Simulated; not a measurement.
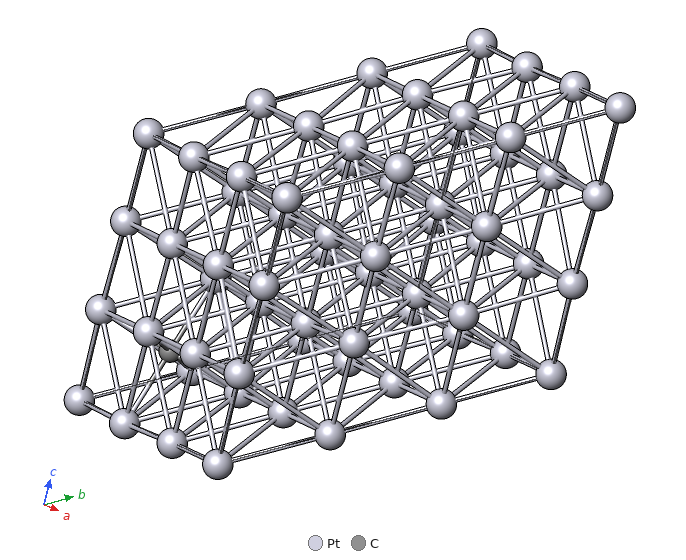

Structure drawing (ball-and-stick), viewed slightly off an axis. The frame is the simulation cell; atoms at its boundary are shown with their periodic copies. Cell: a = 8.422 Å, b = 8.422 Å, c = 8.422 Å, α = 60.00°, β = 60.00°, γ = 60.00°.

Describe this structure.

- Chemical formula Pt27C.
- It is face-centred cubic, space group Fm-3m (No. 225).
- Counting shared atoms by their share gives 27 Pt, 1 C, or 28 atoms.
- Each C has six Pt in an octahedral arrangement at about 2.1 Å.
- Neighbours within bonding distance: Pt 12 to 13 (mean 12.2).
- The bonds build a three-dimensional framework.

Its origin is a measured structure from the Crystallography Open Database, repeated into a supercell with a point defect put in. The atoms were relaxed in a fixed cell with the program, DFT PBE, scalar-relativistic, plane waves, PAW.

Run time: the PBE relaxation behind this (28 atoms in its input) took 98 s on 4 threads of Intel Xeon Platinum 8259CL (Skylake/Cascade Lake), with a peak memory of 2.7 GiB. The host was shared, so the time is rough. The program was a development build.
